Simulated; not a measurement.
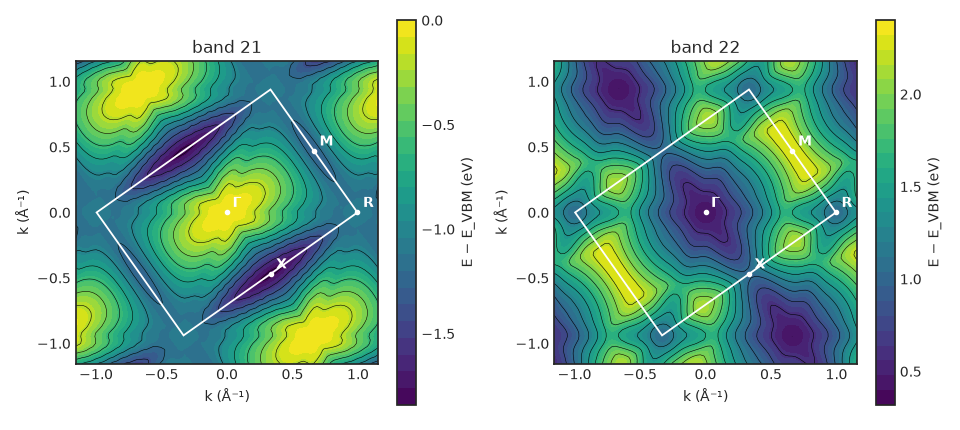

Two bands of Si$_{7}$Ge (P-43m) over the plane through Γ, R and M: the highest mostly filled and the lowest mostly empty one.

Method: DFT PBE, scalar-relativistic, plane waves, PAW; levels and slopes on a dense k mesh at the converged density. No spin polarisation. The levels come from a k mesh of 20×20×20 points. The geometry was not relaxed. The cell comes from a database of computed structures, not from a measurement.

Question: Give both levels and their distance at the named points.

Answer:
```
point  lower band (eV)  upper band (eV)  distance (eV)
    Γ             0.00             0.40           0.40
    R            −1.09             1.03           2.12
    M            −1.27             2.32           3.59
    X            −1.83             1.03           2.86
```

Question: Where are the band edges of the whole zone?

Answer: The valence band has one maximum at Γ, three bands meeting there, with masses of 0.14 and 0.27 mₑ among them, each the same along x, y and z; the conduction band has one minimum at Γ, mass 0.29 mₑ in all directions. The gap is direct, 0.40 eV at this level of theory, which underestimates gaps and can reorder valleys that lie close.

Spin-orbit coupling, left out here, can split bands that meet at an edge and change their masses.

Time and hardware: the run behind this (8 atoms in its input) took 56 s of wall time on 2 threads of Intel Xeon Platinum 8259CL (Skylake/Cascade Lake), with a peak memory of 0.89 GiB. Launch command: `dft run input.yaml --threads 2 --pin off --max-ram 5120MiB --backend cpu --events-out ev --progress --plain --runs-dir out`. The host was shared with other jobs. The program was a development build.
